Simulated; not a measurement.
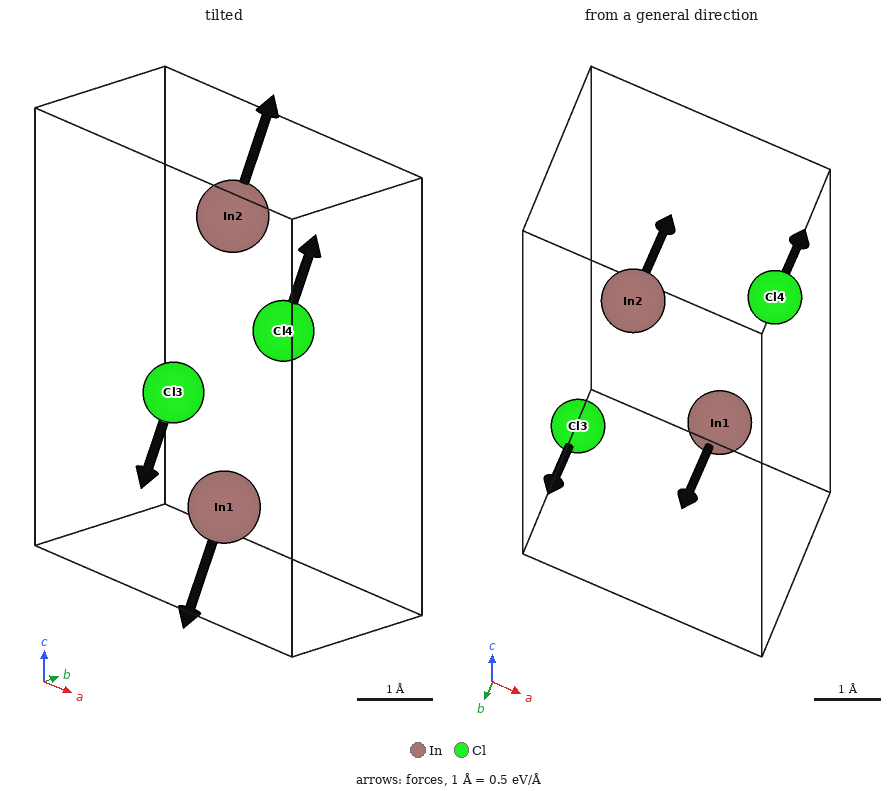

Drawn in the spheres-only manner and seen slightly off an axis and from a general direction. The wireframe shows the cell (the run's own, in a reduced setting). The arrows are the computed forces on the atoms.

System: InCl. Computational set-up: unnamed code, DFT PBEsol, scalar-relativistic, plane waves, PAW, a plane-wave cutoff of 420 eV, k-points about 0.23 Å⁻¹ apart, Gaussian smearing of 0.05 eV, no spin polarisation.

**Is the structure at rest?**

No. The atoms still feel forces of up to about 0.67 eV/Å, far above a usual threshold of 0.01 to 0.03 eV/Å.

**Name the atom under the greatest force.**

In1 and In2, about 0.67 eV/Å.

**How big are the forces on each element on average?**

Mean magnitudes: about In 0.67 eV/Å, Cl 0.52 eV/Å.

The structure was taken from a structure listed in the Materials Project. The cell was then strained or its atoms displaced on purpose. It was run through an electronic-structure code as a DFT input.

The PBEsol single point behind this (4 atoms in its input) took 14 s (wall time) on one thread (processor not recorded). The command was `dft run input.yaml --threads 1 --pin off --max-ram 1228MiB --backend cpu --events-out ev --progress --plain --runs-dir out`. The program was a development build.
